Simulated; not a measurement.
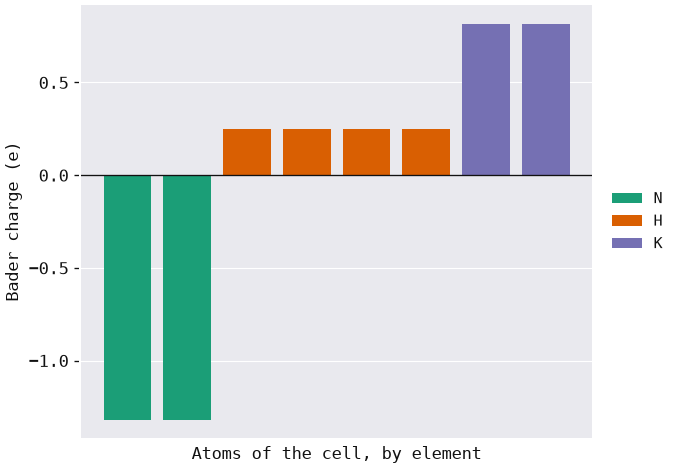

Write a caption with the findings.

Bader charges of the atoms (positive: electrons lost). System: KH2N, space group P2_1/m (No. 11), 8 atoms in the cell, a database entry, rescaled. Computed with an electronic-structure code: DFT with PBE, PAW plane waves, no spin polarisation, 6×7×4 k mesh, Fermi-Dirac smearing of 0.011 eV.

The Bader charges are K +0.82 e, H +0.25 e and N −1.32 e. Summed over the cell, K gives up most (1.6 e) and N takes most (2.6 e).

The atoms aren't at rest in this cell (largest force 0.8 eV/Å), so the relaxed material can differ.

Timing: the run behind this (8 atoms in its input) needed 79 s of wall time on one thread (processor not recorded). The program was a development build.
